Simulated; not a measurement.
System: Rh, space group Fm-3m (No. 225).

Structure:
```yaml
crystal:
  lattice:
    - [1.89997, 1.89997, 0.00000]
    - [-1.89997, 1.89997, 0.00000]
    - [0.00000, 0.00000, 3.79994]
  atoms:
    - { symbol: Rh, position: [0.00000, 0.00000, 0.00000] }
    - { symbol: Rh, position: [0.50000, 0.50000, 0.50000] }
```

One of the inputs:
```
crystal:
  lattice:
    - [1.8999717035, 1.8999717035, 0.0]
    - [-1.8999717035, 1.8999717035, 0.0]
    - [0.0, 0.0, 3.799943407]
  atoms:
    - { symbol: Rh, position: [0.0, 0.0, 0.0] }
    - { symbol: Rh, position: [0.5, 0.5, 0.5] }
basis:
  ecutwfc: 500
kpoints:
  mp_grid: { grid: [20, 20, 14] }
hamiltonian:
  xc: r2scan
scf:
  occupations: { method: gaussian, width: 0.1 }
output:
  forces: true
  stress: true
  eigenvalues: true
```

Command:
```bash
dft run input.yaml --threads 1 --pin off --max-ram 2560MiB --backend cpu --events-out ev --progress --plain --runs-dir out
```

How it was computed, with an electronic-structure code: energy, stress and cell of a relaxed crystal along a series of strains, atoms and what the cell freedom names relaxed within the symmetry; plane waves with PAW datasets, Γ-centred k mesh; energies extrapolated to zero smearing. Level: r2SCAN, no spin polarisation.

- wave cutoff: 500 eV
- k mesh: 20×20×14
- occupations: Gaussian
- smearing width: 0.1 eV
- strain kind: isotropic
- cell freedom: cell held, all vectors scaled

What does the calculation give for the energy change against strain? The strain takes the values −3, −2, −1, 0, 1, 2, 3 %.

The energy rises on both sides of the starting structure, which is therefore the lowest of these points. The energy change is 111 meV/atom at strain −3 % and 87 meV/atom at 3 %; the lowest computed point is at strain 0 % (0 meV/atom), and no other minimum shows. The solid is metallic at every point.

```
strain (%)  energy change (meV/atom)
        -3                       111
        -2                        47
        -1                        11
         0                         0
         1                        11
         2                        40
         3                        87
```

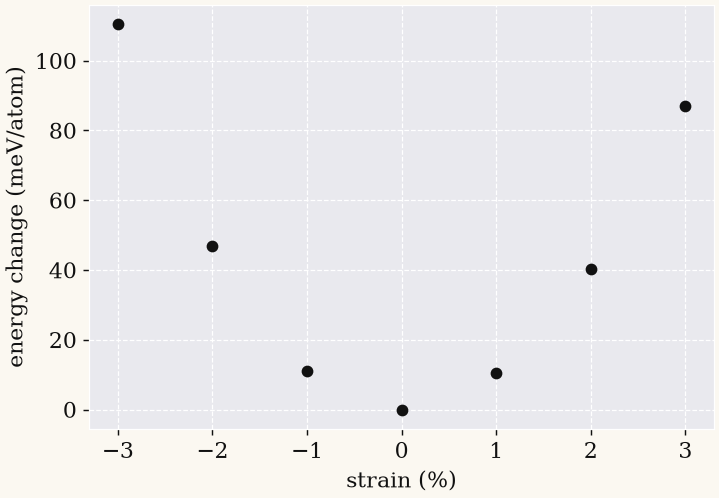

Note: given cell holds a small stress on this mesh.

Cost: 7 timed runs behind this (r2SCAN single point; inputs of 2 atoms) took 29 to 44 s of wall time each (median 32 s), on one thread of Arm Neoverse V1. The hosts were shared, so the times are rough. The program was a development build.
